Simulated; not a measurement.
# TlSbTe2 (R-3m): exact exchange against the cheap answer (a further series), part 3 of 3

How far do hybrid functionals move TlSbTe2 (R-3m) from its cheap description, and at what price?

DFT at several levels, plane waves, PAW. The steps go on from the part before.

### Step 4. r²SCAN0 form (fraction 0.15)

Contents of input.yaml:

```yaml
crystal:
  lattice:
    - [2.2199593619, 1.2816941352, 7.7155536172]
    - [-2.2199593619, 1.2816941352, 7.7155536172]
    - [0.0, -2.5633882704, 7.7155536172]
  atoms:
    - { symbol: Tl, position: [0.0, 0.0, 0.0] }
    - { symbol: Sb, position: [0.5, 0.5, 0.5] }
    - { symbol: Te, position: [0.2407808952, 0.2407808952, 0.2407808952] }
    - { symbol: Te, position: [0.7592191048, 0.7592191048, 0.7592191048] }
basis:
  ecutwfc: 500
  ecutrho_ratio: 4
kpoints:
  mp_grid: { grid: [6, 6, 6] }
hamiltonian:
  xc: { exchange: r2scan, correlation: r2scan, exx: { coeff: 0.15 } }
scf:
  occupations: { method: gaussian, width: 0.05 }
  n_extra_bands: 13
output:
  forces: true
  stress: true
  eigenvalues: true
  populations: true
  dos: { projected: true, de: 0.02 }
```

Launch:

```sh
$ dft run input.yaml --threads 4 --pin off --max-ram 8192MiB --backend cpu --events-out ev --progress --plain --runs-dir out
```

The program printed:

```text
Warning: output.stress: scf.convergence.dr2_threshold = 1e-7 eV (the SCF's general default) is looser than the 4e-10 eV advised for a printed stress (1e-10 eV for each atom of the cell: 4). What an SCF threshold leaves in a stress goes as its square root, and in the free energy as the threshold itself, and one threshold admits the most on a small cell: of the crystals measured, under no hybrid functional and no lock of the moments, on runs that ended without the residual-converged pass, on stresses that held no estimate of that error, the worst erred by over 100 MPa in a component at 1e-7 eV an atom and by under 5 at 1e-10. Set scf.convergence.dr2_threshold to 4e-10 eV or tighter. The threshold is an SCF's pass mark: one that does not reach it within its budget of iterations ends unconverged, or closes short of it on a stop that the run arms, and scf.convergence.dr2_threshold's page says what that costs each kind of run
Warning: output.stress: scf.exx.energy_threshold = 1e-6 eV is looser than the 4e-8 eV advised for a stress under a hybrid functional (1e-8 eV for each atom of the cell: 4). Every SCF of the exchange loop can meet its threshold on dr2 while the loop round them stops early: no threshold on dr2 bounds what that leaves in the stress. Set scf.exx.energy_threshold to 4e-8 eV or tighter. The threshold is the loop's pass mark: a loop that does not reach it within its budget of cycles ends unconverged, and scf.exx.energy_threshold's page has the law
Warning: RAYON_NUM_THREADS=4 ignored (pool sized by the plan → 4); use --threads N
basis.fft_grid_basis auto: the FFT boxes are laid along the combinations [[1, 0, -1], [0, 1, -1], [0, 0, 1]] of the cell's own vectors, 4.440, 4.440 and 8.130 Å long. The dense box has 36×36×60 points. Along the cell's own vectors, as sized, it would have 60×60×60, 2.78 times as many. Of the 12 symmetry operations that the crystal satisfies within crystal.symmetry.tolerance (time reversal apart; of a slab, those that keep its plane) the dense box along the cell's own vectors carries 12, and the one as laid loses 8 of those. basis.fft_grid_basis: typed keeps the cell's own vectors: state it where this run's energies or levels are differenced outside the engine with another run's, or held beside a run that keeps those vectors.
scf.n_extra_bands = 13 over 30 filled bands (N_el = 60.0): the run solves 43 bands
Engine: dft, aarch64-unknown-linux-gnu
Pseudopotentials: kind: paw
Pseudopotential: Tl, paw, valence charge 13, recommended cutoff 500 eV (meta_gga), Tl.paw
Pseudopotential: Sb, paw, valence charge 15, recommended cutoff 500 eV (meta_gga), Sb.paw
Pseudopotential: Te, paw, valence charge 16, recommended cutoff 500 eV (meta_gga), Te.paw
Functional definition: unnamed
  parameter a_1 = 0.15
  exchange = (1 - a_1)*r2scan_x + a_1*exact_x
  correlation = r2scan_c
Crystal: 4 atoms, lattice volume = 131.719 Å³
Basis set: ecut = 500 eV, 3329 PW (Γ), FFT grids on a1−a3, a2−a3, a3, exchange–correlation on 144×144×240 points (64 copies of the dense FFT grid, shifted against one another)
Bands: 43, of which v1, the nominal top of the filled ones, is band 30 counted from 1 (29 counted from 0)
Symmetry: 12 space group operations
Space group: R-3m (ITA 166), of the structure as read, at distance tolerance 5.1e-5 Å
k-points: 32 of 216
Non-local potential: Tl, projectors of the file, l = 0: 2, l = 1: 2, l = 2: 2, l = 3: 1
Non-local potential: Sb, projectors of the file, l = 0: 2, l = 1: 2, l = 2: 2, l = 3: 2
Non-local potential: Te, projectors of the file, l = 0: 2, l = 1: 2, l = 2: 2, l = 3: 2
PAW form: soft (Blöchl's): semilocal exchange-correlation on the pseudo side does not see the compensation charge
PAW frozen core: Tl, regenerated for the run's functional, and the local potential with it (the file was generated under x = pbe(κ = 0.804, μ = 0.2195149727645171), c = pbe(β = 0.06672455060314922))
PAW frozen core: Sb, regenerated for the run's functional, and the local potential with it (the file was generated under x = pbe(κ = 0.804, μ = 0.2195149727645171), c = pbe(β = 0.06672455060314922))
PAW frozen core: Te, regenerated for the run's functional, and the local potential with it (the file was generated under x = pbe(κ = 0.804, μ = 0.2195149727645171), c = pbe(β = 0.06672455060314922))
PAW one-centre angular grid: Tl, 590 points (default); XC on 160 Gauss nodes
PAW one-centre angular grid: Sb, 590 points (default); XC on 160 Gauss nodes
PAW one-centre angular grid: Te, 590 points (default); XC on 160 Gauss nodes
Initial density: superposition of atomic densities (neutral atoms: chi_scale 0, normalization atom), corrected by the library's trained network
Initial wavefunctions: pseudopotential atomic-orbital guess
Functional: x = r2scan, c = r2scan; τ floored in thin density (d = 2e-4 eV/Å³), warm-up for x = 0.85 r2scan + 0.15 exact, c = r2scan; τ floored in thin density (d = 2e-4 eV/Å³)
SCF iter   1: F=—  HF=-31948.340586 eV  |F-HF|=—  |Δ(HF+E_count)|=         —  Δρ=4.55e-3  dr2=2.31e-2  dr2_τ=5.49e-3  ethr=1.77e-3  ⟨swp⟩=15.4  Hψ=6957  notcnv=0  reapply=1
preconditioner: auto → none  [insulator: Δε(μ)=0.164 eV  Ē_g=13.426 eV  σ=0.050 eV  W_gap=0.98  n_scr=28 (ndim 8)  ℏωp=17.7 eV  f_vac=0.021  D(μ)=0.01/eV (n_scr^D=0)]
SCF iter   2: F=—  HF=-31948.351158 eV  |F-HF|=—  |Δ(HF+E_count)|=   1.06e-2  Δρ=1.44e-3  dr2=6.45e-3  dr2_τ=5.48e-4  ethr=3.85e-5  ⟨swp⟩=4.7  Hψ=3690  notcnv=0  defer=8
SCF iter   3: F=—  HF=-31948.351819 eV  |F-HF|=—  |Δ(HF+E_count)|=   6.61e-4  Δρ=1.00e-3  dr2=5.60e-3  dr2_τ=3.59e-5  ethr=1.07e-5  ⟨swp⟩=4.2  Hψ=3207  notcnv=0  defer=6
iter 4 solved again at ethr=3.83e-7 eV; its pass at ethr=9.34e-6 eV (dr2=2.30e-4 eV) is discarded
SCF iter   4: F=—  HF=-31948.351000 eV  |F-HF|=—  |Δ(HF+E_count)|=   8.19e-4  Δρ=4.84e-4  dr2=2.38e-4  dr2_τ=8.72e-6  ethr=3.83e-7  ⟨swp⟩=2.8  Hψ=4910  notcnv=0
SCF iter   5: F=—  HF=-31948.351105 eV  |F-HF|=—  |Δ(HF+E_count)|=   1.05e-4  Δρ=1.71e-4  dr2=1.83e-5  dr2_τ=8.30e-7  ethr=3.83e-7  ⟨swp⟩=3.0  Hψ=2610  notcnv=0
SCF iter   6: F=-31948.351123 eV  HF=-31948.351122 eV  |F-HF|=9.18e-7  |Δ(HF+E_count)|=   1.73e-5  Δρ=4.51e-5  dr2=1.12e-6  dr2_τ=7.52e-8  ethr=3.06e-8  ⟨swp⟩=3.2  Hψ=2691  notcnv=0
SCF 1 stopped early in 6 iterations: F = -31948.351123 eV  dr2 = 1.12e-6
Initial density: handed on by an earlier stage of this run
Initial wavefunctions: those handed on with the density
Functional: x = 0.85 r2scan + 0.15 exact, c = r2scan; τ floored in thin density (d = 2e-4 eV/Å³)
Frozen-core exchange: fock
SCF iter   1: F=—  HF=-31946.591796 eV  |F-HF|=—  |Δ(HF+E_count)|=         —  Δρ=1.74e-3  dr2=7.92e-3  dr2_τ=1.44e-4  ethr=1.87e-8  ⟨swp⟩=13.2  Hψ=8457  notcnv=0
preconditioner: auto → none  [insulator: Δε(μ)=0.515 eV  Ē_g=14.583 eV  σ=0.050 eV  W_gap=1.00  n_scr=28 (ndim 8)  ℏωp=17.7 eV  f_vac=0.025  D(μ)=0.00/eV (n_scr^D=0)]
SCF iter   2: F=—  HF=-31946.590528 eV  |F-HF|=—  |Δ(HF+E_count)|=   1.27e-3  Δρ=6.75e-4  dr2=2.76e-3  dr2_τ=4.71e-5  ethr=1.87e-8  ⟨swp⟩=5.1  Hψ=5441  notcnv=0
SCF iter   3: F=—  HF=-31946.590198 eV  |F-HF|=—  |Δ(HF+E_count)|=   3.29e-4  Δρ=3.93e-4  dr2=5.58e-4  dr2_τ=1.20e-5  ethr=1.87e-8  ⟨swp⟩=5.0  Hψ=5076  notcnv=0
SCF iter   4: F=—  HF=-31946.593212 eV  |F-HF|=—  |Δ(HF+E_count)|=   3.01e-3  Δρ=3.50e-4  dr2=2.16e-4  dr2_τ=4.46e-6  ethr=1.87e-8  ⟨swp⟩=5.0  Hψ=4567  notcnv=0
SCF iter   5: F=—  HF=-31946.593199 eV  |F-HF|=—  |Δ(HF+E_count)|=   1.35e-5  Δρ=1.21e-4  dr2=2.73e-5  dr2_τ=7.21e-7  ethr=1.87e-8  ⟨swp⟩=4.0  Hψ=3093  notcnv=0
SCF iter   6: F=—  HF=-31946.593203 eV  |F-HF|=—  |Δ(HF+E_count)|=   4.12e-6  Δρ=2.25e-5  dr2=6.01e-6  dr2_τ=2.18e-8  ethr=1.87e-8  ⟨swp⟩=3.0  Hψ=2647  notcnv=0
SCF iter   7: F=—  HF=-31946.593240 eV  |F-HF|=—  |Δ(HF+E_count)|=   3.69e-5  Δρ=2.84e-5  dr2=2.65e-6  dr2_τ=9.40e-9  ethr=6.98e-10  ⟨swp⟩=4.8  Hψ=4587  notcnv=0  defer=8
SCF iter   8: F=-31946.593239 eV  HF=-31946.593239 eV  |F-HF|=9.47e-9  |Δ(HF+E_count)|=   6.21e-7  Δρ=4.28e-6  dr2=2.21e-7  dr2_τ=1.14e-9  ethr=6.98e-10  ⟨swp⟩=3.9  Hψ=2816  notcnv=0
SCF 2 stopped early in 8 iterations: F = -31946.593239 eV  dr2 = 2.21e-7
  Residual-converged pass: ⟨swp⟩=3.4  Hψ=3218  notcnv=0  max |occ|·‖R‖ = 6.6e-6 eV (tolerance 6.7e-6 eV)  dr2=2.20e-7  dr2_τ=1.09e-9  dr2_onsite=2.87e-9  max |Δocc| = 1.9e-20
hybrid outer 1: dexx = +2.450e-3 eV, tail = 8.60e-6 eV
Frozen-core exchange: fock
SCF iter   1: F=—  HF=-31946.593201 eV  |F-HF|=—  |Δ(HF+E_count)|=         —  Δρ=1.67e-5  dr2=3.38e-7  dr2_τ=3.70e-8  ethr=7.17e-8  ⟨swp⟩=6.3  Hψ=3060  notcnv=0
preconditioner: auto → none  [insulator: Δε(μ)=0.533 eV  Ē_g=14.571 eV  σ=0.050 eV  W_gap=1.00  n_scr=28 (ndim 8)  ℏωp=17.7 eV  f_vac=0.024  D(μ)=0.00/eV (n_scr^D=0)]
SCF iter   2: F=—  HF=-31946.593201 eV  |F-HF|=—  |Δ(HF+E_count)|=   4.79e-9  Δρ=6.47e-6  dr2=4.23e-8  dr2_τ=1.71e-9  ethr=5.37e-10  ⟨swp⟩=4.0  Hψ=3094  notcnv=0
SCF iter   3: F=—  HF=-31946.593201 eV  |F-HF|=—  |Δ(HF+E_count)|=   8.12e-8  Δρ=2.45e-6  dr2=7.46e-9  dr2_τ=2.53e-10  ethr=4.65e-11  ⟨swp⟩=4.9  Hψ=3457  notcnv=0  defer=17
SCF iter   4: F=-31946.593201 eV  HF=-31946.593201 eV  |F-HF|=7.42e-10  |Δ(HF+E_count)|=  7.20e-10  Δρ=7.18e-7  dr2=8.42e-10  dr2_τ=7.69e-11  ethr=9.25e-12  ⟨swp⟩=3.4  Hψ=2950  notcnv=0  defer=8
SCF 3 converged in 4 iterations: F = -31946.593201 eV  dr2 = 8.42e-10
  Residual-converged pass: ⟨swp⟩=3.9  Hψ=3169  notcnv=0  max |occ|·‖R‖ = 6.2e-7 eV (tolerance 6.3e-7 eV)  dr2=8.68e-10  dr2_τ=8.12e-11  dr2_onsite=3.58e-10  max |Δocc| = 3.3e-23
hybrid outer 2: dexx = +8.578e-8 eV, tail = 2.91e-9 eV, Δε = 1.31e-3 eV (about 4.03e-5 eV left of the loop's levels), ΔF = 7.15e-4 eV/Å (tail 1.19e-4)
hybrid SCF converged: 2 outer / 12 inner (+6 warm-up), last move |dexx| = 8.58e-8 eV, tail = 2.91e-9 eV
Stability not checked: this state was not tested for a lower state beside it, because the functional holds exact exchange (a hybrid, or Hartree-Fock), whose exchange loop this test does not read (fock_operator; see scf.lower_state_search)
Free energy (F): -31946.593201 eV
Frozen-core exchange: fock
Harris-Foulkes:  -31946.593201 eV  (|F-HF|=7.42e-10)
Internal energy: -31946.593201 eV  (E = F + TS)
E sigma→0 (E₀):  -31946.593201 eV
Fermi energy:    8.913906 eV
--- Per-component energies (eV) ---
  E_band       = -834.766452
  E_kinetic    = 899.810915
  E_local      = -5256.447285  (includes V_loc(G=0)·N_el)
  E_nonlocal   = 56.413972
  E_hartree    = 2778.852014
  E_xc         = -499.389405
  E_vxc        = -415.696920  (∫ρ·V_xc dr)
  E_exx        = -109.900414  (= α·E_x^exact, valence–valence)
  E_paw        = -24129.784273  (= ΣΔE_a)
  E_vpaw       = -1483.184110  (= ΣTr[D̂ρ^β])
  E_aug_tail   = -0.000059  (compensation charges beyond the density's cutoff)
  E_vtau       = 26.432336  (kinetic-family band-sum trace: ∫τ·v_τ [+ j·A + Jᵃ·Aᵃ] dr)
  E_ewald      = -5688.004886
  E_core_change = 1.856221  (= ΣΔE_core)
  E_smearing   = -0.000000  (= −TS)
  E_closure    = -0.000001  (closes the sum)
  Σ components = -31946.593201   (vs F -31946.593201, Δ=3.64e-12)
--- Forces (eV/Å), atoms counted from 1 ---
  atom   1  Tl    -0.00000000     0.00000000    -0.00000000
  atom   2  Sb    -0.00000000     0.00000000     0.00000000
  atom   3  Te     0.00000000     0.00000000    -0.13962433
  atom   4  Te     0.00000000    -0.00000000     0.13962433
  max |Σ_I F_I| component: 5.26e-30 eV/Å
--- Stress (GPa, compression-positive) ---
        0.725795       0.000000       0.000000
        0.000000       0.725795      -0.000000
       -0.000000      -0.000000       1.024276
  P = ⅓ Tr σ = 0.8253 GPa (8.253 kbar)
--- Band table (eV; the first three rows and the last of 32) ---
  k-point 0: bands = ["-30.5806", "-30.5806", "-30.5803", "-30.5803", "-30.5725", "-30.5725", "-30.5714", "-30.5714", "-30.5680", "-30.5677", "-23.5042", "-23.5042", "-23.4964", "-23.4964", "-23.4954", "-5.6537", "-4.2008", "-4.2008", "-4.1570", "-4.1463", "-4.1463", "-3.8330", "-0.8252", "3.1785", "5.9382", "5.9382", "6.0381", "6.9050", "6.9050", "8.6471", "9.1807", "9.8055", "9.8055", "13.7595", "14.0354", "14.0354", "14.7419", "14.8877", "14.8877", "16.5897", "17.2093", "17.2093", "17.6098"]
  k-point 1: bands = ["-30.5804", "-30.5804", "-30.5804", "-30.5801", "-30.5725", "-30.5724", "-30.5715", "-30.5713", "-30.5678", "-30.5676", "-23.5049", "-23.5036", "-23.4967", "-23.4963", "-23.4950", "-5.4016", "-4.3184", "-4.1902", "-4.1646", "-4.1457", "-4.1443", "-3.5824", "-0.7738", "2.3941", "4.8853", "5.4350", "5.8949", "6.8042", "7.0738", "7.6265", "10.3663", "10.3912", "10.7934", "13.0133", "13.4435", "13.6260", "14.1051", "15.5077", "15.7612", "16.6749", "17.4473", "17.7590", "18.2130"]
  k-point 2: bands = ["-30.5806", "-30.5802", "-30.5800", "-30.5798", "-30.5724", "-30.5722", "-30.5718", "-30.5711", "-30.5675", "-30.5672", "-23.5063", "-23.5026", "-23.4973", "-23.4960", "-23.4940", "-4.7809", "-4.3334", "-4.1813", "-4.1766", "-4.1278", "-4.1167", "-3.2761", "-1.1633", "1.9123", "3.2836", "4.7886", "5.6426", "6.4291", "6.4616", "6.9469", "10.7598", "11.2802", "11.3627", "13.0865", "13.3035", "13.5727", "14.8005", "15.2363", "16.5725", "17.2008", "18.1785", "18.5547", "19.9346"]
  k-point 31: bands = ["-30.5805", "-30.5805", "-30.5803", "-30.5803", "-30.5725", "-30.5725", "-30.5714", "-30.5714", "-30.5679", "-30.5678", "-23.5042", "-23.5042", "-23.4964", "-23.4964", "-23.4954", "-5.5309", "-4.2559", "-4.2007", "-4.2007", "-4.1462", "-4.1462", "-4.0944", "0.0952", "1.9336", "5.9798", "5.9798", "6.7773", "6.7773", "7.0216", "7.7292", "10.1798", "10.1798", "10.2537", "12.6275", "13.0768", "13.0768", "15.0809", "15.3327", "15.4149", "15.4149", "17.0914", "17.0914", "19.4596"]
--- Löwdin populations: 4 sites ---
  site symbol       q [e]
     0     Tl     13.0650
     1     Sb     14.5814
     2     Te     16.1108
     3     Te     16.1108
  spilling = 0.002202 (of n_electrons = 60.000000)
```

Run time: 2.7 min. Hardware: 4 threads of Arm Neoverse V2, shared host; peak memory 5.4 GiB.

Read off: volume 32.930 Å³/atom, pressure 0.83 GPa, mesh gap 0.53 eV.

States per cell in windows of 1 eV (zero at the valence-band top), total and by projection:

| from | to | total | Te 5p | Sb 5p | Tl 6p | Tl 6s |
| --- | --- | --- | --- | --- | --- | --- |
| -7 | -6 | 1.98 | 0.56 | 0.10 | 0.03 | 1.15 |
| -6 | -5 | 1.14 | 0.58 | 0.36 | 0.09 | 0.06 |
| -5 | -4 | 2.41 | 1.28 | 0.83 | 0.12 | 0.11 |
| -4 | -3 | 2.25 | 1.26 | 0.70 | 0.11 | 0.09 |
| -3 | -2 | 2.50 | 1.87 | 0.16 | 0.30 | 0.07 |
| -2 | -1 | 3.07 | 2.25 | 0.12 | 0.21 | 0.21 |
| -1 | 0 | 0.65 | 0.41 | 0.03 | 0.03 | 0.08 |
| 0 | 1 | 0.01 | 0.00 | 0.00 | 0.00 | 0.00 |
| 1 | 2 | 2.99 | 0.66 | 1.28 | 0.70 | 0.04 |
| 2 | 3 | 2.31 | 0.67 | 0.97 | 0.43 | 0.04 |
| 3 | 4 | 0.77 | 0.24 | 0.25 | 0.13 | 0.01 |

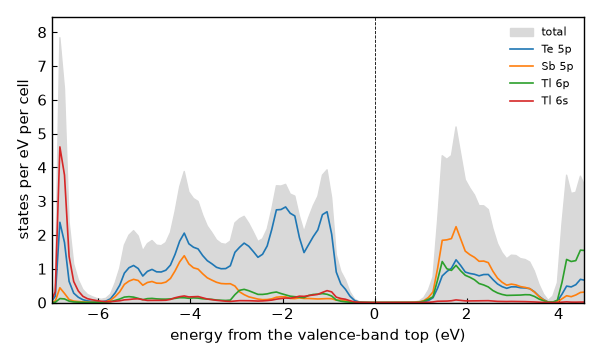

Total and projected density of states, in bins of 0.1 eV; the range shown is -7 to 4.53362 eV.

### Step 5. All levels side by side

This closing draws on all 3 parts.

| level | exact exchange | gap on the mesh (eV) | change of gap (eV) | pressure (GPa) | wall time | CPU time |
| --- | --- | --- | --- | --- | --- | --- |
| PBE (earlier series) | 0.00 | 0.02 | 0 | 1.8 | 3.4 s | 12 s |
| LC-ωPBE | by range | 3.48 | +3.46 | -0.7 | 3.2 min | 12 min |
| HSE06 form (fraction 0.2) | 0.20 | 0.20 | +0.18 | 0.9 | 2.1 min | 6.4 min |
| r²SCAN0 form (fraction 0.15) | 0.15 | 0.53 | +0.51 | 0.8 | 2.7 min | 9.9 min |

Changes count from PBE. Times are on 4 threads of Arm Neoverse V2, shared host; the hybrid runs also made densities of states.

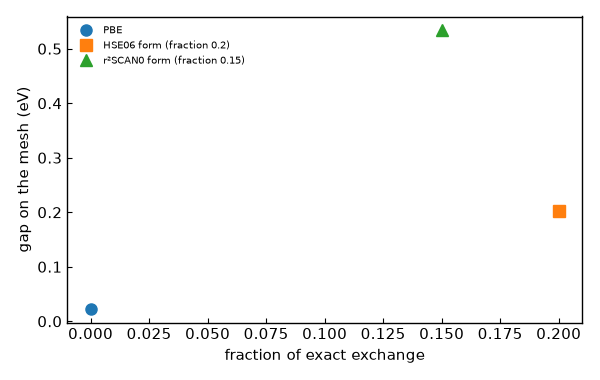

Gap against the fraction of exact exchange; screened and unscreened forms are drawn alike.

Against 0.02 eV at PBE, the runs with exact exchange give 0.20 (HSE06 form (fraction 0.2)) to 3.48 eV (LC-ωPBE). The pressure spans -0.7 to 1.8 GPa, negative where a level wants a smaller cell on this coarse mesh, whose own error is in all of them. The median run with exact exchange took 48 times the CPU time of the cheap one. The cutoffs differ: 500 eV for r²SCAN0 form (fraction 0.15), 420 eV otherwise. Gaps are over this coarse mesh alone, and total energies of different levels can't be compared. Spin–orbit coupling is left out, though the cell holds Tl; in elements this heavy it can shift levels and gaps by tenths of an eV. The program warned that the SCF threshold is loose for the stress of this hybrid run.
